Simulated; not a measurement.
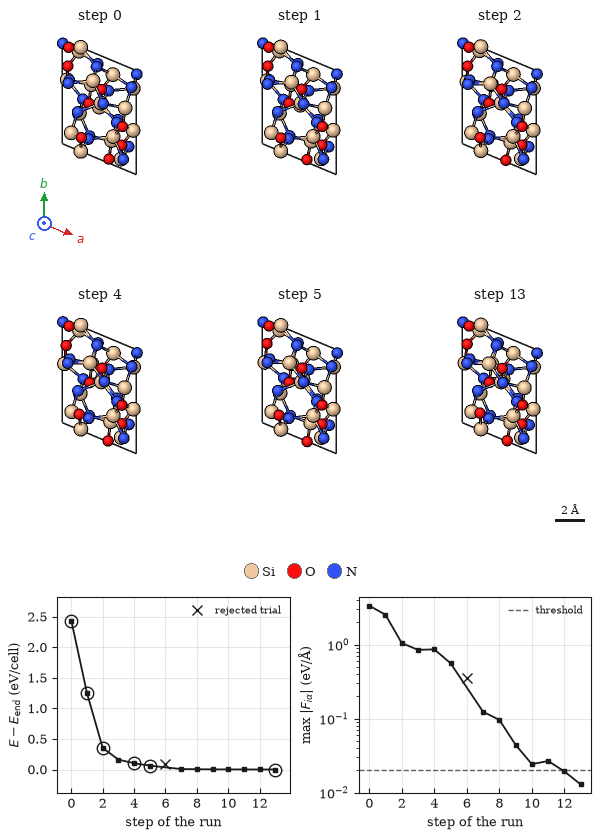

Frames of a relaxation of a slab of composition Si2N2O (cut from the Cmc2_1 phase), marked on the history of the run. Style: ball-and-stick. Shown: the cell of the calculation, outlined in the plane, without the vacuum (origin shifted), along the c axis.

Case: (2 0 1) slab, atoms relaxed. The slab is the (2 0 1) face of Si2N2O.

These are results of DFT PBE, scalar-relativistic, plane waves, PAW, not measurements. Settings: plane-wave cutoff 420 eV; k-point mesh 5 × 4 × 1; occupations gaussian; smearing width 0.05 eV; no spin polarisation; dipole correction; atoms relaxed in a fixed cell; force threshold 0.02 eV/Å; at most 60 steps.

Question: What happens along the run?

Answer: The atom that moves furthest relative to the layer's centre is a Si atom (0.58 Å within the plane). By element the largest moves are Si 0.58 Å, O 0.28 Å, N 0.11 Å. The cell stays as it was. Near-neighbour distances that change, for instance: Si–Si 2.963 → 3.382 Å, Si–Si 2.963 → 2.654 Å, N–Si 1.734 → 1.844 Å, N–Si 1.742 → 1.634 Å. Among the angles between lasting bonds that change: Si–N–Si 116.9° → 133.6°, Si–N–Si 116.9° → 100.8°, Si–N–Si 118.8° → 104.4°. After 12 accepted moves (13 points after the start) the energy has fallen by 2.436 eV per cell of the calculation. The largest force component goes from 3.4 to 0.013 eV/Å. The line search rejected the trial step at point 6 of the run, counted from 0. The run may lie on a higher electronic state than the lowest, so the end point isn't shown to be the ground-state structure. Cost: 28 min on 4 threads of AMD EPYC 7R43 64-Core Processor (Zen 3) (shared host), peak memory 4.7 GiB. From step 0 to 1: a Si atom moves most (0.19 Å), energy −1.188 eV per cell of the calculation. From step 1 to 2: a Si atom moves most (0.20 Å), energy −0.895 eV per cell of the calculation. From step 2 to 4: a Si atom moves most (0.37 Å), energy −0.250 eV per cell of the calculation. From step 4 to 5: an O atom moves most (0.20 Å), energy −39.4 meV per cell of the calculation. From step 5 to 13: an O atom moves most (0.17 Å), energy −62.9 meV per cell of the calculation.

```
step  E − E(0), meV/atom  largest force component, eV/Å      note
   0                0.00                         3.3731          
   1              -29.71                         2.5430          
   2              -52.09                         1.0520          
   3              -56.85                         0.8531          
   4              -58.35                         0.8658          
   5              -59.33                         0.5626          
   6              -58.64                         0.3512  rejected
   7              -60.72                         0.1240          
   8              -60.79                         0.0965          
   9              -60.85                         0.0443          
  10              -60.87                         0.0243          
  11              -60.88                         0.0268          
  12              -60.90                         0.0194          
  13              -60.90                         0.0129
```
